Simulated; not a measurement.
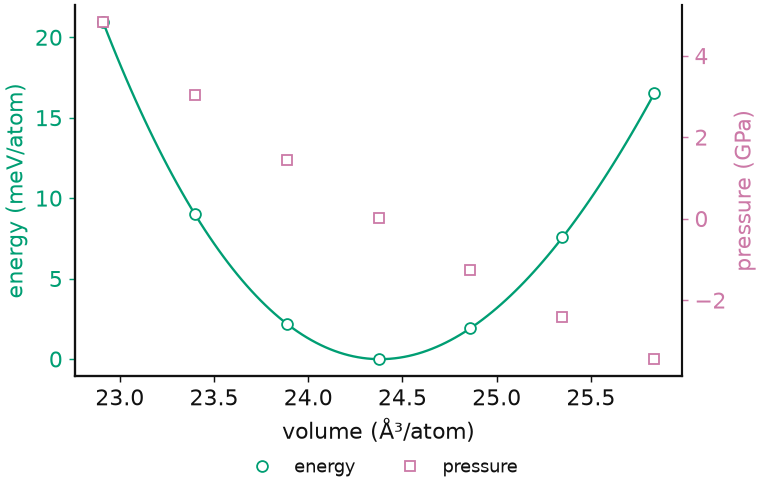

Figure. Energy and pressure against volume for GdAg, space group Pm-3m (No. 221).

A third-order Birch–Murnaghan fit gives V0 = 24.38 Å³/atom, B0 = 67.7 GPa and B′ = 4.4. The energy is 20.95 meV/atom at volume 22.91 Å³/atom and 16.53 meV/atom at 25.84 Å³/atom; the lowest computed point is at volume 24.37 Å³/atom (−0.01 meV/atom), and no other minimum shows. The pressure falls from 4.83 GPa at volume 22.91 Å³/atom to −3.45 GPa at 25.84 Å³/atom, and changes sign near 24.38 Å³/atom.

Method: all-electron LAPW DFT, collinear spins; energies at scaled volumes of the given cell, shape and fractions fixed, counted from the fit's minimum, third-order Birch-Murnaghan fit. Level: r2SCAN, collinear spin.

k mesh 7×7×7; occupations Fermi–Dirac; smearing width 0.05 eV; potentials all electron LAPW, scalar relativistic; program settings basis error eV/atom 0.001.

Cell as given: a = 3.653 Å, b = 3.653 Å, c = 3.653 Å, α = 90.00°, β = 90.00°, γ = 90.00°; 2 atoms.

Cost: the r2SCAN equation of state behind this (2 atoms in its input) needed 3.1 min of wall time on 2 threads of Intel Xeon Platinum 8259CL (Skylake/Cascade Lake). The host was shared, and the program was a development build.
